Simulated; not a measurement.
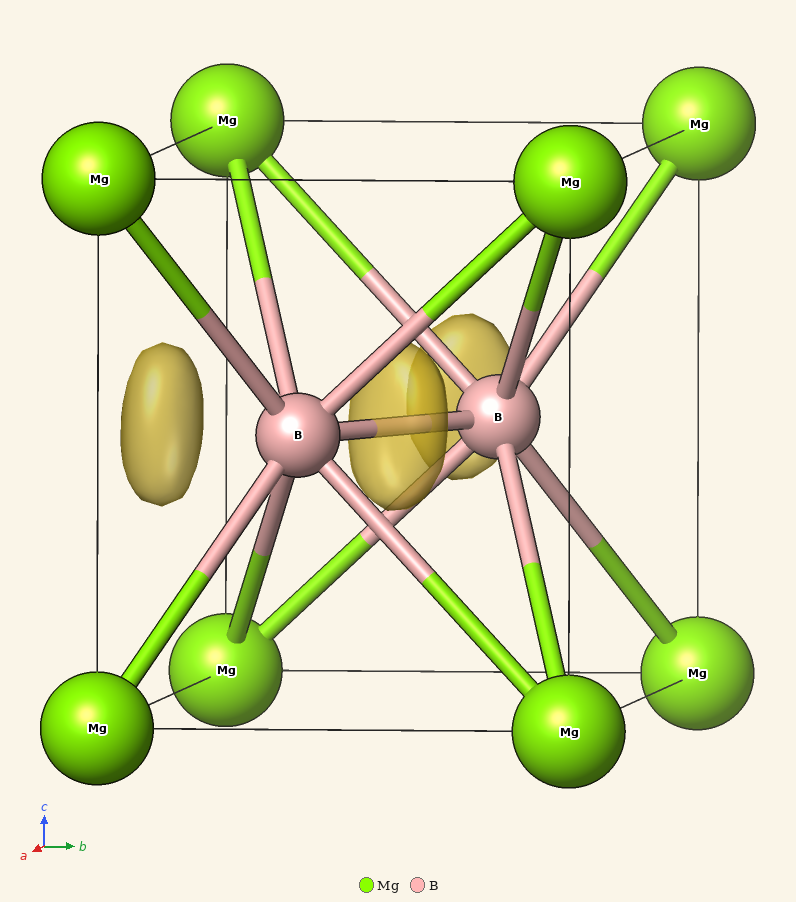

The picture shows: MgB$_{2}$. Isosurface of the electron localisation function at 0.85 (yellow), seen slightly off an axis. Core shells and regions of very low density are left out. Sticks mark near contacts.

Space group P-1; changed on purpose from its base cell (equal xy, yz and zx shear strains of +3 %, PAW files); computed pressure about −7 GPa in this cell.

These are results of DFT, LDA, PAW with the program's default frozen-core files, scalar-relativistic, not measurements.

In a PAW calculation such maps are meaningful between the atoms, not at the nuclei.

```
CELL_PARAMETERS angstrom
-1.50243 2.64855 0.01694
3.08500 0.04628 0.04628
-0.05285 -0.05285 -3.52300
ATOMIC_POSITIONS crystal
Mg 0.00000 0.00000 0.00000
B 0.66667 0.33333 0.50000
B 0.33333 0.66667 0.50000
```

Q: Identify the bonds, lone pairs and shells in this picture.

A: The surface consists of three regions between bonded B–B atoms, counted in one cell of 3 atoms. Any copies at cell faces, edges or corners count once. Profiles from the grid: B–B (1.76 Å): the ELF peaks at about 0.90 between the atoms. Mg–B (2.47 Å): the ELF peaks at about 0.65 in the valence shell of B, 0.9 Å from its nucleus, and is about 0.40 at the midpoint.

Q: Metal or insulator at this level of theory?

A: It has no gap at the Fermi level in this calculation.

Time and hardware: the run behind this (3 atoms in its input) took 10 s on one thread of Intel Xeon Platinum 8488C (Sapphire Rapids), with a peak memory of 0.53 GiB. The command was `dft run input.yaml --threads 1 --pin off --max-ram 6144MiB --backend cpu --events-out ev --progress --plain --runs-dir out`. The host was shared, and the program was a development build.
